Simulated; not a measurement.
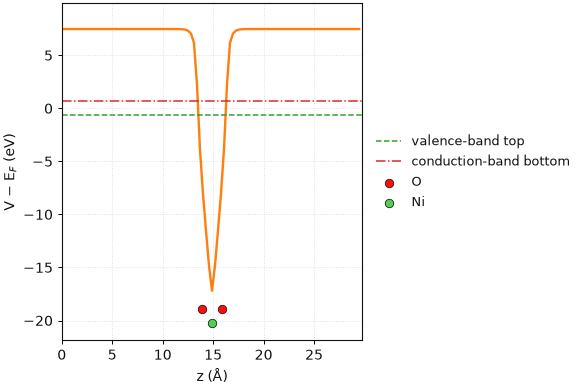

What does the plot show?

Plane-averaged electrostatic potential energy of an electron across the slab; circles at the bottom mark the heights of the atoms (positions after relaxation). System: NiO₂ (slab), 3 atoms in the cell, strain along x −0.020, atoms relaxed. DFT PBE+D3(BJ), scalar-relativistic, plane waves, PAW, no spin polarisation, 12×12×1 k mesh, 420 eV cutoff.

From the vacuum level at the right face the ionisation potential is 8.15 eV and the electron affinity 6.81 eV; the left face gives the same. The slab's gap, their difference before rounding, is 1.34 eV. The two vacuum levels agree, so the slab has no net dipole along its normal. The outermost atoms are 1.9 Å apart, which leaves 27.9 Å of vacuum in a cell 29.8 Å high.

Run time: the PBE+D3(BJ) relaxation behind this (3 atoms in its input) needed 19 s on 2 threads of Arm Neoverse V2, with a peak memory of 0.51 GiB. The host was shared, so the time is rough. The program was a development build.
